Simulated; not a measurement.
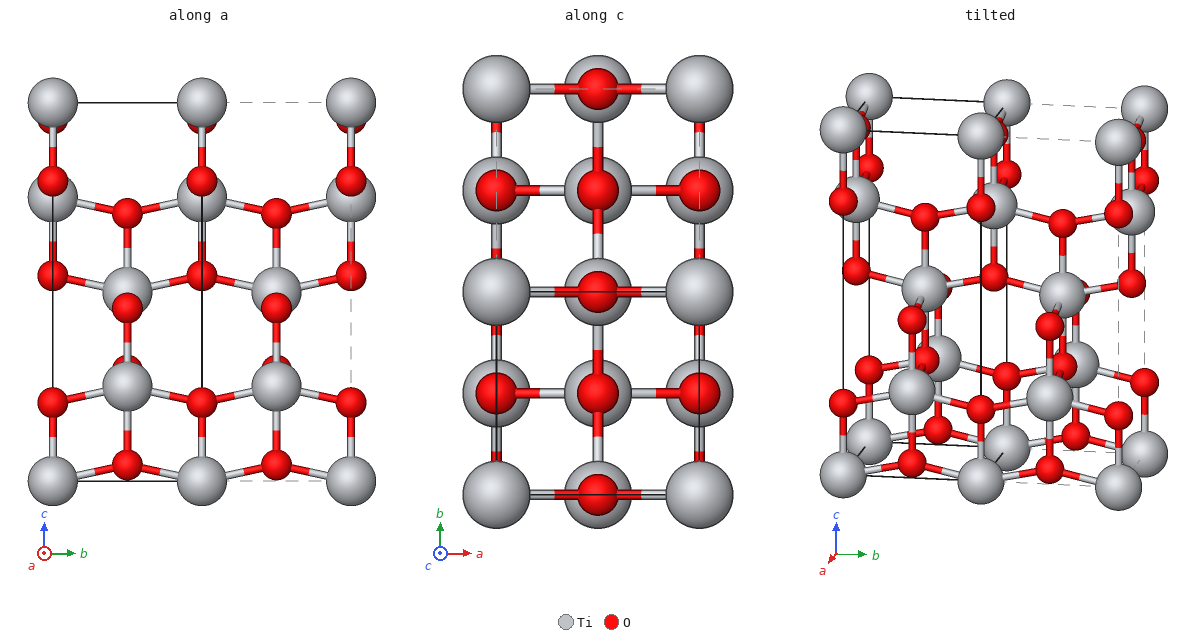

Shown here is a ball-and-stick view of the crystal, taken along the a axis, along the c axis and slightly off an axis. Shown are 1×2×1 repeats of the conventional unit cell, one of them outlined in solid lines. Cell: a = 3.778 Å, b = 3.778 Å, c = 9.584 Å, α = 90.00°, β = 90.00°, γ = 90.00°.

Summary of the structure:

- The material is TiO₂.
- The lattice is body-centred tetragonal and the space group I4_1/amd (No. 141).
- In terms of structure types, this is anatase.
- Cell content: 4 Ti, 8 O, that is 4 formula units.
- The neighbours of Ti are six O at about 1.9 to 2.0 Å. O is coordinated by three Ti at about 1.9 to 2.0 Å. Some metal-metal contacts may not be counted.
- The bonds build a three-dimensional framework.

The model was built from a structure listed in the Materials Project. Earlier steps of the study, as a rule a relaxation of our own, may have changed the cell and positions, so they can lie some per cent off the listed ones. It went into a calculation with the program.

Run time: the r2SCAN single point behind this (12 atoms in its input) needed 27 s on 2 threads of Intel Xeon 6975P-C (Granite Rapids), with a peak memory of 1.1 GiB. The host was shared, and the program was a development build.
